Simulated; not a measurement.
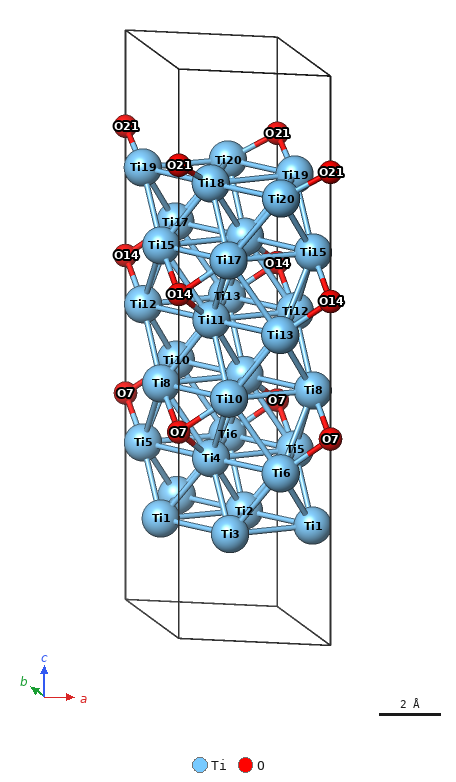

The input geometry (ball-and-stick view of the cell of the calculation, with the vacuum cut short, seen slightly off an axis; atoms are numbered from 1 in the order of the input).

## Single-point calculation of Ti6O (part 1 of 2)

- system: Ti6O (slab, 21 atoms in the cell)
- method: DFT, PBE, plane waves, PAW, spin-polarised

The structure derives from an entry of the Crystallography Open Database. Some settings of this run were made unusual or wrong on purpose. Figures and captions count atoms from 1; the log counts them from 0 in places.

**Log**
```
Engine: dft, x86_64-unknown-linux-gnu
Pseudopotentials: kind: paw
Pseudopotential: Ti, paw, valence charge 12, recommended cutoff 420 eV (normal), Ti.paw
Pseudopotential: O, paw, valence charge 6, recommended cutoff 420 eV (normal), O.paw
Functional definition: PBE
  parameter kappa = 0.804
  parameter beta = 0.06672455060314922
  exchange = pbe_x(kappa = kappa, mu = beta*pi^2/3)
  correlation = pbe_c(beta = beta)
Crystal: 21 atoms, lattice volume = 634.660 Å³
Basis set: ecut = 420 eV, 12447 PW (Γ), exchange–correlation on 72×72×384 points (8 copies of the dense FFT grid, shifted against one another)
Bands: 150, of which v1, the nominal top of the filled ones, is band 117 counted from 1 (116 counted from 0)
Symmetry: 6 space group operations
k-points: 12 of 81 (time reversal used)
Non-local potential: Ti, projectors of the file, l = 0: 3, l = 1: 2, l = 2: 3, l = 3: 1
Non-local potential: O, projectors of the file, l = 0: 2, l = 1: 2, l = 2: 1
PAW form: soft (Blöchl's): semilocal exchange-correlation on the pseudo side does not see the compensation charge
PAW one-centre angular grid: Ti, 590 points (default); XC on 64 Gauss nodes
PAW one-centre angular grid: O, 110 points (default); XC on 64 Gauss nodes
Initial density: superposition of atomic densities (neutral atoms: chi_scale 0, normalization atom)
Starting moments: Σ|m| = 15 μB on 21 of 21 sites
Initial wavefunctions: pseudopotential atomic-orbital guess
Functional: x = pbe(κ = 0.804, μ = 0.2195149727645171), c = pbe(β = 0.06672455060314922)
SCF iter   1: F=—  HF=-46694.679900 eV  |F-HF|=—  |Δ(HF+E_count)|=         —  Δρ=3.20e-2 (↑2.44e-2 ↓3.20e-2)  dr2=7.13e1  dr2_m=1.29e0  M=15.000 μB ∫|m|=15.002 μB  β_m=1.00  ethr=3.10e-3  p=-0.000 e·Å  D=-4.88e-7 V/Å  ΔV_dip=0.00 eV  dr2_dipole=7.20e-1  V_vac-E_F(+/−)=7.19/7.19 eV  ⟨swp⟩=9.8  Hψ=17286  notcnv=0
Mixer restart at iter 1: flushing history
efield: sawtooth ramp at fractional position 0.9766 (placed from the atoms, in the widest stretch of the axis that holds none; the zero of the levels goes with the place), width 0.0400; the density the first Hamiltonian is built on has a dipole p = -0.000 e·Å; the dipole correction subtracts the counter field D = -4.88e-7 V/Å, which shifts the + side's vacuum level by +0.00 eV against the − side's; the planar-averaged density in the ramp window peaks in size at 1.9e-6 e/Å³
preconditioner: auto → LDOS  [metal: Δε(μ)=0.006 eV  Ē_g=3.819 eV  σ=0.100 eV  W_gap=0.03  n_scr=122 (ndim 8)  ℏωp=13.5 eV  f_vac=0.433  D(μ)=31.48/eV (n_scr^D=308)]
spin=Collinear: LDOS preconditioning applied to the charge; magnetization (m = ρ↑ − ρ↓) channel mixes plain (no charge-response kernel on spin).
SCF iter   2: F=—  HF=-46699.586953 eV  |F-HF|=—  |Δ(HF+E_count)|=         —  Δρ=2.90e-2 (↑2.90e-2 ↓1.96e-2)  dr2=3.79e1  dr2_m=2.18e0  M=4.236 μB ∫|m|=4.432 μB  β_m=0.30  ethr=3.10e-3  p=-0.038 e·Å  D=-1.07e-2 V/Å  ΔV_dip=0.30 eV  dr2_dipole=3.76e-1  V_vac-E_F(+/−)=6.30/6.00 eV  ⟨swp⟩=2.8  Hψ=6195  notcnv=0  defer=372
Mixer restart at iter 2: flushing history
density mixer auto → msr1: a metal under ldos (density of states about μ 2.43 of a free-electron gas's, 122 screened modes)
SCF iter   3: F=—  HF=-46699.721785 eV  |F-HF|=—  |Δ(HF+E_count)|=   1.35e-1  Δρ=2.00e-2 (↑2.00e-2 ↓1.46e-2)  dr2=1.40e1  dr2_m=1.24e0  M=3.751 μB ∫|m|=3.903 μB  β_m=0.55  ethr=3.10e-3  p=-0.008 e·Å  D=-2.30e-3 V/Å  ΔV_dip=0.06 eV  dr2_dipole=5.16e-2  V_vac-E_F(+/−)=5.47/5.41 eV  ⟨swp⟩=2.1  Hψ=5269  notcnv=0  defer=433
SCF iter   4: F=—  HF=-46700.562387 eV  |F-HF|=—  |Δ(HF+E_count)|=   8.41e-1  Δρ=5.49e-3 (↑5.49e-3 ↓4.17e-3)  dr2=2.11e-1  dr2_m=9.34e-2  M=2.589 μB ∫|m|=2.896 μB  β_m=0.62  ethr=3.10e-3  p=0.030 e·Å  D=8.63e-3 V/Å  ΔV_dip=-0.24 eV  dr2_dipole=4.85e-2  V_vac-E_F(+/−)=4.13/4.37 eV  ⟨swp⟩=2.5  Hψ=5207  notcnv=0  defer=427
SCF iter   5: F=—  HF=-46700.697171 eV  |F-HF|=—  |Δ(HF+E_count)|=   1.35e-1  Δρ=2.46e-3 (↑2.38e-3 ↓2.46e-3)  dr2=6.16e-2  dr2_m=2.11e-2  M=2.303 μB ∫|m|=2.693 μB  β_m=0.77  ethr=9.03e-5  p=0.034 e·Å  D=9.63e-3 V/Å  ΔV_dip=-0.27 eV  dr2_dipole=2.24e-2  V_vac-E_F(+/−)=4.07/4.34 eV  ⟨swp⟩=3.2  Hψ=7366  notcnv=0  defer=417
SCF iter   6: F=—  HF=-46700.723264 eV  |F-HF|=—  |Δ(HF+E_count)|=   2.61e-2  Δρ=9.33e-4 (↑9.33e-4 ↓7.41e-4)  dr2=2.04e-2  dr2_m=8.02e-4  M=2.043 μB ∫|m|=2.558 μB  β_m=0.67  ethr=2.63e-5  p=0.038 e·Å  D=1.07e-2 V/Å  ΔV_dip=-0.30 eV  dr2_dipole=5.98e-4  V_vac-E_F(+/−)=4.05/4.35 eV  ⟨swp⟩=3.2  Hψ=6301  notcnv=0  defer=410
SCF iter   7: F=—  HF=-46700.723945 eV  |F-HF|=—  |Δ(HF+E_count)|=   6.81e-4  Δρ=3.46e-4 (↑3.36e-4 ↓3.46e-4)  dr2=2.21e-3  dr2_m=4.94e-4  M=2.029 μB ∫|m|=2.566 μB  β_m=0.72  ethr=8.73e-6  p=0.038 e·Å  D=1.08e-2 V/Å  ΔV_dip=-0.30 eV  dr2_dipole=1.72e-4  V_vac-E_F(+/−)=4.02/4.32 eV  ⟨swp⟩=2.0  Hψ=4602  notcnv=0  defer=410
SCF iter   8: F=—  HF=-46700.725077 eV  |F-HF|=—  |Δ(HF+E_count)|=   1.13e-3  Δρ=2.60e-4 (↑2.60e-4 ↓2.52e-4)  dr2=5.91e-4  dr2_m=3.18e-4  M=2.021 μB ∫|m|=2.579 μB  β_m=0.86  ethr=9.46e-7  p=0.038 e·Å  D=1.08e-2 V/Å  ΔV_dip=-0.30 eV  dr2_dipole=2.47e-4  V_vac-E_F(+/−)=3.99/4.30 eV  ⟨swp⟩=2.5  Hψ=5297  notcnv=0  defer=404
SCF iter   9: F=—  HF=-46700.726151 eV  |F-HF|=—  |Δ(HF+E_count)|=   1.07e-3  Δρ=2.36e-4 (↑2.36e-4 ↓2.00e-4)  dr2=4.23e-4  dr2_m=2.03e-4  M=2.025 μB ∫|m|=2.613 μB  β_m=0.93  ethr=2.53e-7  p=0.038 e·Å  D=1.07e-2 V/Å  ΔV_dip=-0.30 eV  dr2_dipole=2.27e-5  V_vac-E_F(+/−)=3.98/4.28 eV  ⟨swp⟩=3.2  Hψ=7312  notcnv=0  defer=404
SCF iter  10: F=—  HF=-46700.726610 eV  |F-HF|=—  |Δ(HF+E_count)|=   4.59e-4  Δρ=1.80e-4 (↑1.80e-4 ↓1.79e-4)  dr2=1.67e-4  dr2_m=1.56e-4  M=2.041 μB ∫|m|=2.641 μB  β_m=0.96  ethr=1.81e-7  p=0.037 e·Å  D=1.04e-2 V/Å  ΔV_dip=-0.29 eV  dr2_dipole=4.25e-6  V_vac-E_F(+/−)=3.98/4.27 eV  ⟨swp⟩=2.9  Hψ=6265  notcnv=0  defer=404
SCF iter  11: F=—  HF=-46700.726968 eV  |F-HF|=—  |Δ(HF+E_count)|=   3.58e-4  Δρ=1.61e-4 (↑1.61e-4 ↓1.54e-4)  dr2=1.13e-4  dr2_m=1.18e-4  M=2.065 μB ∫|m|=2.671 μB  β_m=0.57  ethr=7.13e-8  p=0.036 e·Å  D=1.01e-2 V/Å  ΔV_dip=-0.28 eV  dr2_dipole=2.70e-6  V_vac-E_F(+/−)=3.98/4.26 eV  ⟨swp⟩=3.0  Hψ=6821  notcnv=0  defer=404
SCF iter  12: F=—  HF=-46700.727448 eV  |F-HF|=—  |Δ(HF+E_count)|=   4.80e-4  Δρ=1.23e-4 (↑1.23e-4 ↓1.14e-4)  dr2=6.88e-5  dr2_m=7.35e-5  M=2.096 μB ∫|m|=2.719 μB  β_m=0.54  ethr=4.81e-8  p=0.034 e·Å  D=9.73e-3 V/Å  ΔV_dip=-0.27 eV  dr2_dipole=3.77e-5  V_vac-E_F(+/−)=3.98/4.25 eV  ⟨swp⟩=3.4  Hψ=7368  notcnv=0  defer=404
SCF iter  13: F=—  HF=-46700.727891 eV  |F-HF|=—  |Δ(HF+E_count)|=   4.43e-4  Δρ=6.40e-5 (↑5.07e-5 ↓6.40e-5)  dr2=9.35e-5  dr2_m=1.56e-5  M=2.151 μB ∫|m|=2.813 μB  β_m=0.82  ethr=2.94e-8  p=0.031 e·Å  D=8.97e-3 V/Å  ΔV_dip=-0.25 eV  dr2_dipole=8.03e-5  V_vac-E_F(+/−)=3.98/4.23 eV  ⟨swp⟩=4.0  Hψ=7688  notcnv=0  defer=405
SCF iter  14: F=—  HF=-46700.727981 eV  |F-HF|=—  |Δ(HF+E_count)|=   9.01e-5  Δρ=3.50e-5 (↑3.50e-5 ↓3.49e-5)  dr2=1.79e-4  dr2_m=2.84e-6  M=2.185 μB ∫|m|=2.970 μB  β_m=0.86  ethr=2.94e-8  p=0.030 e·Å  D=8.44e-3 V/Å  ΔV_dip=-0.24 eV  dr2_dipole=1.57e-4  V_vac-E_F(+/−)=3.98/4.22 eV  ⟨swp⟩=3.7  Hψ=7403  notcnv=0  defer=405
SCF iter  15: F=—  HF=-46700.727988 eV  |F-HF|=—  |Δ(HF+E_count)|=   6.90e-6  Δρ=3.22e-5 (↑3.00e-5 ↓3.22e-5)  dr2=4.81e-5  dr2_m=1.70e-6  M=2.185 μB ∫|m|=2.948 μB  β_m=0.87  ethr=2.94e-8  p=0.030 e·Å  D=8.44e-3 V/Å  ΔV_dip=-0.24 eV  dr2_dipole=2.74e-5  V_vac-E_F(+/−)=3.98/4.22 eV  ⟨swp⟩=2.2  Hψ=4741  notcnv=0  defer=405
SCF iter  16: F=—  HF=-46700.727997 eV  |F-HF|=—  |Δ(HF+E_count)|=   9.41e-6  Δρ=2.72e-5 (↑2.72e-5 ↓2.46e-5)  dr2=1.80e-5  dr2_m=5.99e-7  M=2.186 μB ∫|m|=2.951 μB  β_m=0.74  ethr=2.05e-8  p=0.029 e·Å  D=8.40e-3 V/Å  ΔV_dip=-0.24 eV  dr2_dipole=4.18e-6  V_vac-E_F(+/−)=3.98/4.22 eV  ⟨swp⟩=2.0  Hψ=4744  notcnv=0  defer=405
SCF iter  17: F=—  HF=-46700.728001 eV  |F-HF|=—  |Δ(HF+E_count)|=   3.49e-6  Δρ=8.67e-6 (↑7.24e-6 ↓8.67e-6)  dr2=1.80e-6  dr2_m=2.59e-7  M=2.188 μB ∫|m|=2.952 μB  β_m=0.87  ethr=7.69e-9  p=0.029 e·Å  D=8.37e-3 V/Å  ΔV_dip=-0.23 eV  dr2_dipole=7.83e-7  V_vac-E_F(+/−)=3.98/4.22 eV  ⟨swp⟩=2.5  Hψ=4763  notcnv=0  defer=405
SCF iter  18: F=—  HF=-46700.728002 eV  |F-HF|=—  |Δ(HF+E_count)|=   1.01e-6  Δρ=7.48e-6 (↑7.48e-6 ↓6.06e-6)  dr2=7.34e-7  dr2_m=9.65e-8  M=2.190 μB ∫|m|=2.960 μB  β_m=0.78  ethr=7.67e-10  p=0.029 e·Å  D=8.35e-3 V/Å  ΔV_dip=-0.23 eV  dr2_dipole=1.67e-8  V_vac-E_F(+/−)=3.98/4.22 eV  ⟨swp⟩=3.0  Hψ=6398  notcnv=0  defer=405
SCF iter  19: F=—  HF=-46700.728002 eV  |F-HF|=—  |Δ(HF+E_count)|=   4.05e-7  Δρ=3.99e-6 (↑3.41e-6 ↓3.99e-6)  dr2=9.80e-8  dr2_m=7.23e-8  M=2.190 μB ∫|m|=2.959 μB  β_m=0.89  ethr=3.13e-10  p=0.029 e·Å  D=8.36e-3 V/Å  ΔV_dip=-0.23 eV  dr2_dipole=5.19e-8  V_vac-E_F(+/−)=3.98/4.22 eV  ⟨swp⟩=2.6  Hψ=4906  notcnv=0  defer=405
SCF iter  20: F=—  HF=-46700.728002 eV  |F-HF|=—  |Δ(HF+E_count)|=   2.20e-7  Δρ=3.85e-6 (↑3.85e-6 ↓3.47e-6)  dr2=1.41e-7  dr2_m=5.94e-8  M=2.191 μB ∫|m|=2.954 μB  β_m=0.94  ethr=4.19e-11  p=0.029 e·Å  D=8.37e-3 V/Å  ΔV_dip=-0.23 eV  dr2_dipole=3.74e-8  V_vac-E_F(+/−)=3.98/4.22 eV  ⟨swp⟩=3.9  Hψ=7566  notcnv=0  defer=405
SCF iter  21: F=—  HF=-46700.728002 eV  |F-HF|=—  |Δ(HF+E_count)|=   1.66e-7  Δρ=3.32e-6 (↑3.32e-6 ↓2.81e-6)  dr2=1.33e-7  dr2_m=3.15e-8  M=2.194 μB ∫|m|=2.954 μB  β_m=0.90  ethr=4.19e-11  p=0.029 e·Å  D=8.36e-3 V/Å  ΔV_dip=-0.23 eV  dr2_dipole=1.17e-13  V_vac-E_F(+/−)=3.98/4.22 eV  ⟨swp⟩=3.1  Hψ=7298  notcnv=0  defer=405
SCF iter  22: F=—  HF=-46700.728002 eV  |F-HF|=—  |Δ(HF+E_count)|=   7.37e-8  Δρ=2.94e-6 (↑2.32e-6 ↓2.94e-6)  dr2=9.07e-8  dr2_m=1.98e-8  M=2.195 μB ∫|m|=2.953 μB  β_m=0.85  ethr=4.19e-11  p=0.029 e·Å  D=8.36e-3 V/Å  ΔV_dip=-0.23 eV  dr2_dipole=2.80e-11  V_vac-E_F(+/−)=3.98/4.22 eV  ⟨swp⟩=3.0  Hψ=7313  notcnv=0  defer=405
SCF iter  23: F=—  HF=-46700.728003 eV  |F-HF|=—  |Δ(HF+E_count)|=   9.66e-8  Δρ=2.03e-6 (↑2.03e-6 ↓1.99e-6)  dr2=4.90e-8  dr2_m=1.15e-8  M=2.198 μB ∫|m|=2.952 μB  β_m=0.78  ethr=3.88e-11  p=0.029 e·Å  D=8.36e-3 V/Å  ΔV_dip=-0.23 eV  dr2_dipole=2.74e-9  V_vac-E_F(+/−)=3.98/4.22 eV  ⟨swp⟩=3.2  Hψ=7499  notcnv=0  defer=405
SCF iter  24: F=—  HF=-46700.728003 eV  |F-HF|=—  |Δ(HF+E_count)|=   7.37e-8  Δρ=9.19e-7 (↑9.18e-7 ↓9.19e-7)  dr2=1.80e-8  dr2_m=2.72e-9  M=2.199 μB ∫|m|=2.953 μB  β_m=0.82  ethr=2.09e-11  p=0.029 e·Å  D=8.35e-3 V/Å  ΔV_dip=-0.23 eV  dr2_dipole=5.82e-9  V_vac-E_F(+/−)=3.98/4.22 eV  ⟨swp⟩=17.4  Hψ=20734  notcnv=0
SCF iter  25: F=-46700.728003 eV  HF=-46700.728003 eV  |F-HF|=8.07e-9  |Δ(HF+E_count)|=   2.18e-8  Δρ=8.30e-7 (↑7.32e-7 ↓8.30e-7)  dr2=1.33e-8  dr2_m=1.21e-9  M=2.200 μB ∫|m|=2.952 μB  ethr=7.69e-12  p=0.029 e·Å  D=8.35e-3 V/Å  ΔV_dip=-0.23 eV  dr2_dipole=2.98e-9  V_vac-E_F(+/−)=3.98/4.22 eV  ⟨swp⟩=3.9  Hψ=7767  notcnv=0
SCF 1 converged in 25 iterations: F = -46700.728003 eV  dr2 = 1.33e-8
  greatest PAW one-centre occupation: 0.999 electrons in one spin orbital (limit 2), on the Ti atom at site 2 (counted from 0), in its partial waves of l = 0
```

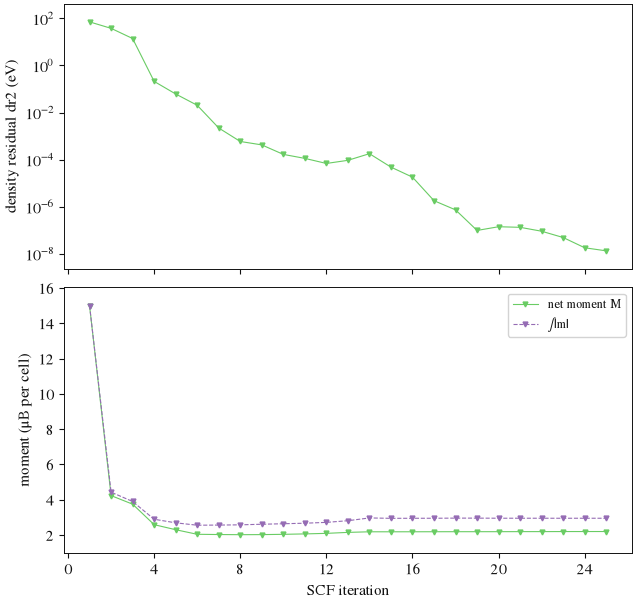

Convergence of the self-consistent field: density residual dr2 and magnetic moment against the SCF iteration. The residual falls almost steadily, with no more than small rises. The net moment goes from 15.0 to 2.2 μB per cell.

```
SCF converged after 25 iterations
Magnetization: 2.2001 μB (118.1000 up, 115.9000 down)
Absolute magnetization: 2.9551 μB (∫|ρ↑−ρ↓|, with the PAW one-centre terms)
Spin contamination: 0.4525 ħ² per cell (⟨S²⟩ above its minimum at these occupations)
Per-site moments (μB) at R_I (Å): [(0.4847940355555855, 1.1398069948425076), (0.4847940355555858, 1.1398069948425076), (0.48479403555558587, 1.1398069948425076), (-0.05796066306284247, 0.8661254332621819), (-0.05796066306284238, 0.8661254332621819), (-0.05796066306284237, 0.8661254332621819), (0.002187714828787072, 0.8647968924653673), (0.005761706222519227, 0.8647968924653675), (0.005761706222519317, 0.8647968924653673), (0.005761706222519145, 0.8647968924653673), (-0.006013481995999196, 0.8654532929746349), (-0.006013481995999062, 0.8654532929746349), (-0.006013481995999115, 0.8654532929746349), (-3.4296517394461786e-5, 0.8633169262968021), (-0.000478044013629333, 0.8633169262968021), (-0.0004780440136292088, 0.8633169262968021), (-0.00047804401362928765, 0.8633169262968021), (-0.006150855412422934, 0.7979776727267164), (-0.006150855412422844, 0.7979776727267164), (-0.006150855412422853, 0.7979776727267164), (-9.66589696650723e-5, 0.7979776727267164)]
Free energy (F): -46700.728003 eV
Harris-Foulkes:  -46700.728003 eV  (|F-HF|=8.07e-9)
Internal energy: -46700.614641 eV  (E = F + TS)
E sigma→0 (E₀):  -46700.671322 eV
Entropy (-TS):   -0.113362 eV (-5.398 meV/atom)
Fermi energy:    5.042161 eV
Dipole field:    D = 0.008306 V/Å  (p = 0.029133 e·Å, saw-weighted, corrected)
Work function:   Φ+ = 3.9818 eV   Φ− = 4.2145 eV
Levels:          The Fermi level and band energies are counted from a zero that moves with the ramp; work functions are not
--- Per-component energies (eV) ---
  E_band       = -4774.002489
  E_kinetic    = 5430.401625
  E_local      = -268544.457500  (includes V_loc(G=0)·N_el)
  E_nonlocal   = 288.110850
  E_hartree    = 131854.700425
  E_xc         = -1974.876774
  E_vxc        = -2476.394285  (∫ρ·V_xc dr)
  E_paw        = -19330.379800  (= ΣΔE_a)
  E_vpaw       = -3181.710158  (= ΣTr[D̂ρ^β])
  E_aug_tail   = 0.009394  (compensation charges beyond the density's cutoff)
  E_efield     = 0.000121  (sawtooth field / dipole correction)
  E_vefield    = 0.645833  (∫n·V_field dr)
  E_ewald      = 105575.877019
  E_smearing   = -0.113362  (= −TS)
  E_closure    = 0.000000  (closes the sum)
  Σ components = -46700.728003   (vs F -46700.728003, Δ=0.00e0)
```

The run behind this (21 atoms in its input) took 1.9 min of wall time on 4 threads of Intel Xeon Platinum 8488C (Sapphire Rapids), with a peak memory of 3 GiB. Command: `dft run input.yaml --threads 4 --pin off --max-ram 10240MiB --backend cpu --events-out ev --progress --plain --runs-dir out`. The host was shared with other jobs. The program was a development build.
